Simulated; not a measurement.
Al2Cu

The calculation's input:

```
crystal:
  lattice:
    - [6.0373554957, 0.0, 0.0]
    - [0.0, 6.0373554957, 0.0]
    - [0.0, 0.0, 4.9317142129]
  atoms:
    - { symbol: Al, position: [0.1586946207, 0.3413053793, 0.0] }
    - { symbol: Al, position: [0.1586946207, 0.6586946207, 0.5] }
    - { symbol: Al, position: [0.8413053793, 0.3413053793, 0.5] }
    - { symbol: Al, position: [0.8413053793, 0.6586946207, 0.0] }
    - { symbol: Al, position: [0.6586946207, 0.8413053793, 0.5] }
    - { symbol: Al, position: [0.6586946207, 0.1586946207, 0.0] }
    - { symbol: Al, position: [0.3413053793, 0.8413053793, 0.0] }
    - { symbol: Al, position: [0.3413053793, 0.1586946207, 0.5] }
    - { symbol: Cu, position: [0.0, 0.0, 0.75] }
    - { symbol: Cu, position: [0.0, 0.0, 0.25] }
    - { symbol: Cu, position: [0.5, 0.5, 0.25] }
    - { symbol: Cu, position: [0.5, 0.5, 0.75] }
basis:
  ecutwfc: 420
kpoints:
  mp_grid: { grid: [6, 6, 8] }
hamiltonian:
  xc: pbe
scf:
  occupations: { method: gaussian, width: 0.1 }
output:
  forces: true
  stress: true
  eigenvalues: true
  write_density: true
  write_potential: true
  elf: true
  volumetric_format: npy
relax:
  adjacent_minimum: "off"
  f_tol: 0.008
  max_steps: 40
  cell: { stress_tol: 0.015, fix: [c, angles] }
```

Launched as:

```sh
dft run input.yaml --threads 1 --pin off --max-ram 2560MiB --backend cpu --events-out ev --progress --plain --runs-dir out
```

Below, planes, directions and counts refer to the conventional cell (a = 6.04 Å, b = 6.04 Å, c = 4.93 Å, α = 90.00°, β = 90.00°, γ = 90.00°).

The fields are those of the run's last geometry, not of the input's.

Space group I4/mcm; a structure from a database of computed crystals, not necessarily the ambient phase; changed on purpose from its base cell (uniaxial strain along c, a, b and atoms relaxed: +1.0 %); computed without spin polarisation.

Computed with an electronic-structure code, DFT PBE, scalar-relativistic, plane waves, PAW.

Core electrons are frozen (PAW), and the valence fields are smoothed inside the atomic spheres.

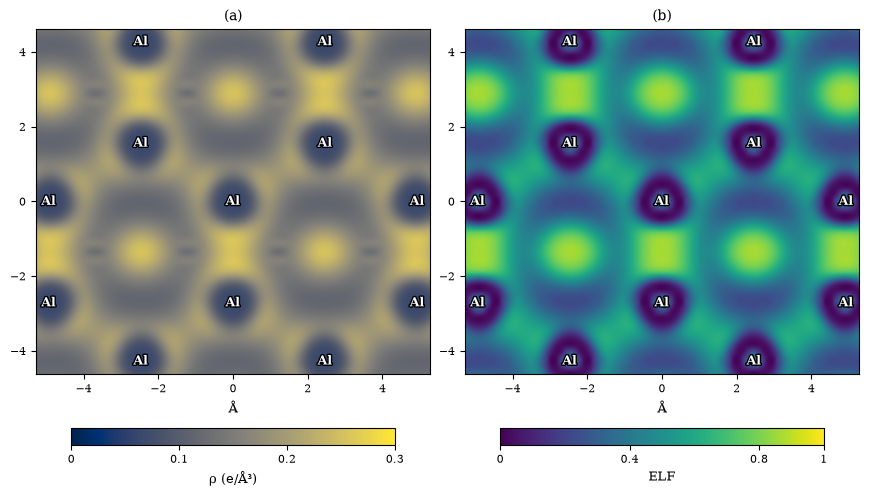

Figure 1. (a) valence charge density (pseudo); (b) ELF on the (11̄0) plane of the conventional cell.

> Describe what can be read from this map.

- Atoms in the plane: Al.
- Al–Al (2.72 Å): ρ at the midpoint is about 0.26 e/Å³; the ELF peaks at about 0.85 between the atoms.
- Al–Al (2.92 Å): the density is about 0.19 e/Å³ at the midpoint; the ELF peaks at about 0.65 between the atoms.
- Between the atoms the lowest density in this plane is 0.11 e/Å³.

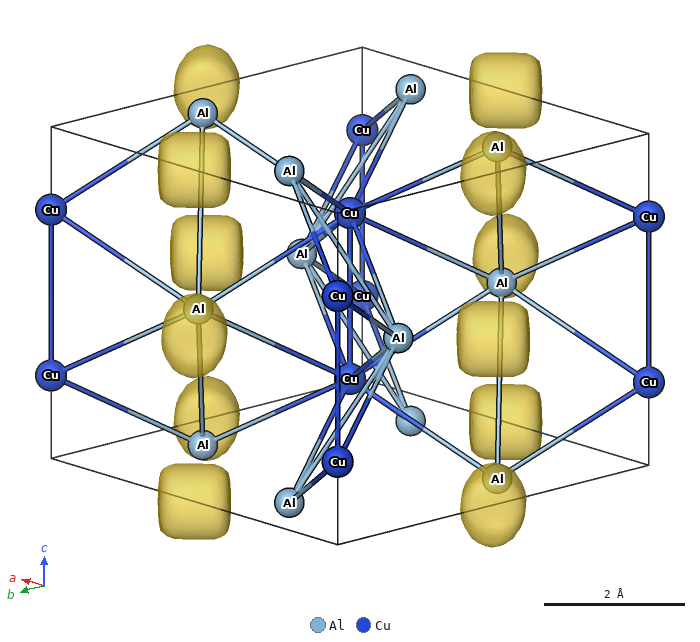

Figure 2. Isosurface of the ELF at 0.75 (yellow), seen at an oblique angle. Core shells and regions of very low density are left out. Sticks mark near contacts.

> Describe the localisation domains.

At this value the surface marks out four regions between bonded Al–Al atoms, counted in one cell of 12 atoms. Any copies at cell faces, edges or corners count once.


Cu–Cu (2.47 Å): the ELF is about 0.25 at the midpoint (no shared electron pair shows on this line). Al–Cu (2.59 Å): the ELF peaks at about 0.65 between the atoms.

> Does the calculation make it a metal, or give it a gap?

It has no gap at the Fermi level at this level of theory.

Run time: the PBE cell relaxation behind this (12 atoms in its input) took 4.5 min on one thread of Arm Neoverse N1, with a peak memory of 0.69 GiB. The host was shared, and the program was a development build.
